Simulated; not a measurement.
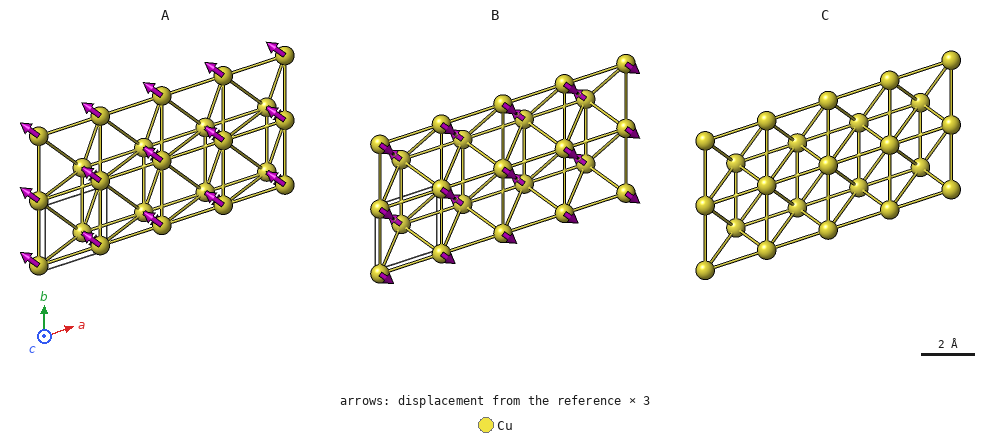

Crystalline Cu (I4/mmm): a normal mode of wave vector (0, 1/2, 0) of the primitive cell, folded into a doubled cell, is frozen in with the cell fixed, the amplitude being the largest displacement of an atom. A ball-and-stick model of the cell of the calculation, repeated 4 × 2 × 2 with one cell outlined, seen along the c axis. Purple arrows: displacements from the reference.

The calculation used DFT PBEsol, scalar-relativistic, plane waves, PAW. Set-up: plane-wave cutoff 420 eV; k-point mesh 20 × 20 × 12; occupations gaussian; smearing width 0.15 eV; no spin polarisation. Energies (free energies at the smearing named) are counted from the cell as listed in its source, which wasn't relaxed.

Rank the frames from lowest to highest energy.

Answer. Lowest first: C (the amplitude 0.00 Å, 0 meV/cell), B (the amplitude 0.225 Å, 363 meV/cell), A (the amplitude −0.30 Å, 633 meV/cell). Over the whole scan: the harmonic wavenumber of the mode is 177 cm⁻¹, a stable vibration. The lowest computed point lies at the amplitude 0.00 Å (0 meV/cell). The end points stand at 633 meV/cell (−0.30 Å) and 633 meV/cell (0.30 Å). The well is symmetric. At the highest point the shortest interatomic distance is 2.17 Å, against 2.46 Å in the reference. The distortion takes the space group from I4/mmm to C2/c.

Wall time of the runs, where recorded: PBEsol single point (9 runs, 2 atoms), 16 to 22 s each; PBEsol phonon run, 98 s. They ran on 2 threads of Intel Xeon Platinum 8488C (Sapphire Rapids). Launch command: `dft run input.yaml --threads 2 --pin off --max-ram 5120MiB --backend cpu --events-out ev --progress --plain --runs-dir out`. This isn't a like-for-like benchmark. The hosts were shared, and the program was a development build.
